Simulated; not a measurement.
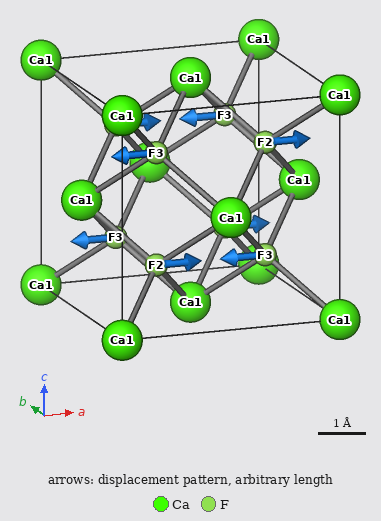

Normal modes of solid CaF2 relaxed at 40 GPa, space group Fm-3m (No. 225), at the zone centre. The optical levels lie at 438 (×3), 473 (×3) cm⁻¹. One mode is drawn. The blue arrows are the displacements of the atoms (eigenvector over the root of the mass), of arbitrary overall length and sign. The picture is a ball-and-stick view of the conventional cell (4 times the calculation's cell), seen slightly off an axis. Lengths and directions refer to the drawn axes.

The calculation used DFT PBEsol, scalar-relativistic, plane waves, PAW. Set-up: plane-wave cutoff 420 eV; k-point mesh 8 × 8 × 8; occupations fixed; target pressure 40 GPa; no spin polarisation.

Frequencies are those without the non-analytic (LO–TO) term.

### Which of these frequencies is the drawn mode's?

The level at 473 cm⁻¹. This is the T₂g mode (triply degenerate; one member of the set is drawn), the highest optical level, Raman-active by symmetry. The Ca atoms stay at rest; atoms of one kind move against one another, with no net shift of their sublattice.

Time and hardware: the PBEsol phonon run behind this took 15 s of wall time on one thread of Intel Xeon Platinum 8488C (Sapphire Rapids), with a peak memory of 0.53 GiB. The host was shared with other jobs. The program was a development build.
